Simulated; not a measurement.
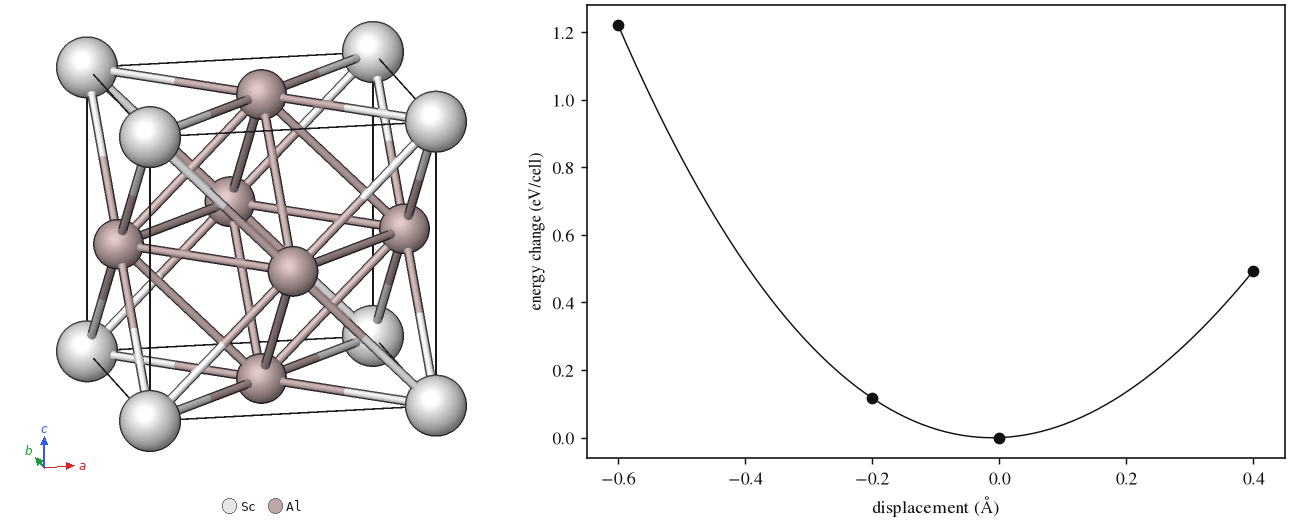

The plot gives the computed energy change against displacement for ScAl₃, space group Pm-3m (No. 221). The cell is drawn beside the plot.

The given structure:
```xyz
4
Lattice="4.0713 0.0000 0.0000 0.0000 4.0713 0.0000 0.0000 0.0000 4.0713" Properties=species:S:1:pos:R:3 pbc="T T T"
Sc    0.0000    0.0000    0.0000
Al    2.0356    0.0000    2.0356
Al    0.0000    2.0356    2.0356
Al    2.0356    2.0356    0.0000
```

Method: one atom of a crystal moved along a line, all else fixed, by plane-wave density functional theory with PAW datasets, free energies less that of the undisturbed cell, pressure positive in compression; scalar-relativistic. Level: PBEsol, no spin polarisation.

wave cutoff 420 eV; k mesh 12×12×12; occupations Gaussian; smearing width 0.15 eV; k shift (0, 0, 0) (mesh steps); start relaxed; moved atom 2; direction (0.7071, −0.7071, 0) (Cartesian unit vector).

From this curve and the settings, what does the calculation give for the force along the direction (sum over moved atoms) and pressure at the same points?

The force along the direction (sum over moved atoms) falls from 4.76 eV/Å at displacement −0.6 Å to −2.65 eV/Å at 0.4 Å, and changes sign near 0.0 Å. The pressure goes from 7.158 GPa at displacement −0.6 Å to 3.077 GPa at 0.4 Å, not monotonically, with a low of 0.038 GPa at 0.0 Å.

```
displacement (Å)  force along the direction (sum over moved atoms) (eV/Å)  pressure (GPa)
            -0.6                                                     4.76           7.158
            -0.2                                                     1.19           0.779
             0.0                                                     0.00           0.038
             0.4                                                    -2.65           3.077
```

Cost: 4 of the runs behind this (PBEsol single point; inputs of 4 atoms) took 4.9 to 40 s of wall time each, on one thread of Arm Neoverse V2. Launch command: `dft run input.yaml --threads 1 --pin off --max-ram 2560MiB --backend cpu --events-out ev --progress --plain --runs-dir out`. The hosts were shared, so the times are rough. The program was a development build.
